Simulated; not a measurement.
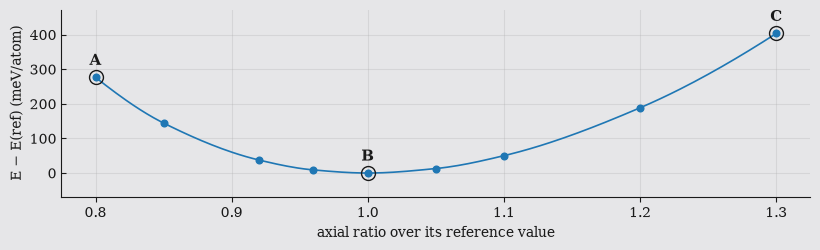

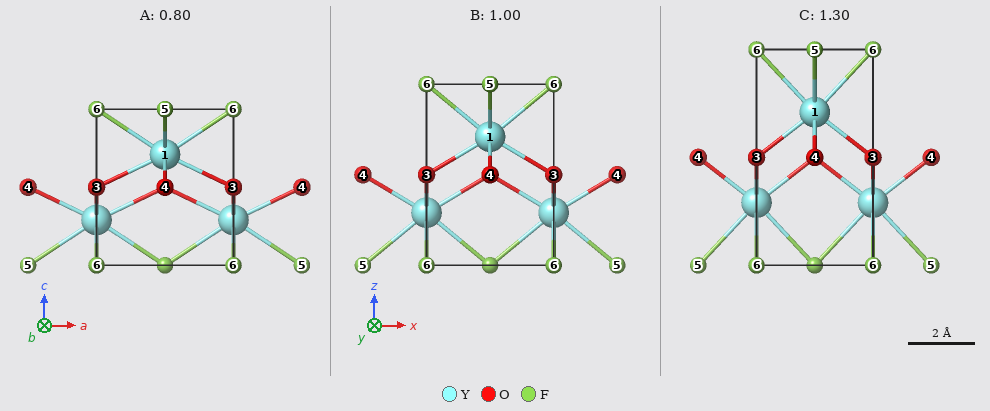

Solid YOF (P4/nmm): the ratio of the cell's length along z to its lengths across, counted as 1 for the reference, is changed at fixed volume (a c/a path), with the atoms kept at their fractional coordinates. x, y and z are the Cartesian axes of the input. The lettered frames are marked on the plot. The picture is a ball-and-stick view of the cell of the calculation, seen along the b axis.

Method: DFT PBE, scalar-relativistic, plane waves, PAW. (plane-wave cutoff 420 eV; k-point mesh 8 × 8 × 6; occupations gaussian; smearing width 0.05 eV; no spin polarisation). Energies (free energies at the smearing named) are counted from the relaxed crystal.

Q: Read off the main features of the energy profile.

A: The lowest computed point lies at the relative ratio 1.00 (0 meV/atom). The end points stand at 277 meV/atom (0.80) and 404 meV/atom (1.30). The distortion keeps the space group P4/nmm. At the relative ratio 1.30 the cell of the drawing goes a 3.860 → 3.537 Å, b 3.860 → 3.537 Å, c 5.500 → 6.551 Å.

Time and hardware: 9 of the runs behind this (PBE single point; inputs of 6 atoms) took 3.3 to 4.9 s of wall time each (median 3.8 s), on one thread of Intel Xeon 6975P-C (Granite Rapids). The hosts were shared, so the times are rough. The program was a development build.
